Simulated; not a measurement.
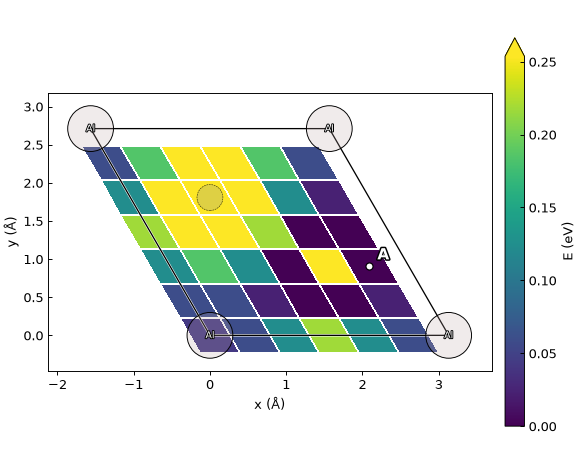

F on an AlN(001) slab cut from the P6_3mc phase, its upper half relaxed before the scan (8 atoms of substrate and one adsorbate in a 1 × 1 cell). F is moved over the surface cell; relaxed at each place: the height of the adsorbate's atoms and the top layer of the substrate; the origin of the map has the adsorbate above Al8. Places are given modulo a cell vector. The map is drawn in real space over the plane of the surface. The grid has 6 × 6 points; 10 points were computed and 26 follow by symmetry. All energies are given in eV relative to the lowest grid point. At some places the adsorbate sinks to or below the level of the top layer. With one adsorbate in each 1 × 1 cell, its nearest image is 3.1 Å away, so neighbouring adsorbates interact. All numbers below come from DFT PBE, scalar-relativistic, plane waves, PAW. Settings: cutoff 420 eV, k-mesh 9×9×1, gaussian smearing 0.05 eV, spin-polarised.

The picture shows one coloured cell a grid point, labelled circles for the atoms of the top layer and small ones for the second layer, the outline of one cell of the plane, one colour for all values above the top of the scale, the point A.

Which way does the force act at A, and how strong is it?

Answer. A, at (5/6, 2/6) of the cell vectors, is not a stationary point. The computed force is 0.23 eV/Å in the plane, pointing down and left in the picture (components −0.19 and −0.13 eV/Å).

PAW datasets: the set soft_1.

A run of the calculation behind this (9 atoms in its input) needed 1.8 h of wall time on one thread of Arm Neoverse N1. Launch command: `dft run input.yaml --threads 1 --pin off --max-ram 3072MiB --backend cpu --events-out ev --progress --plain --runs-dir out`. The host was shared with other jobs. The program was a development build.
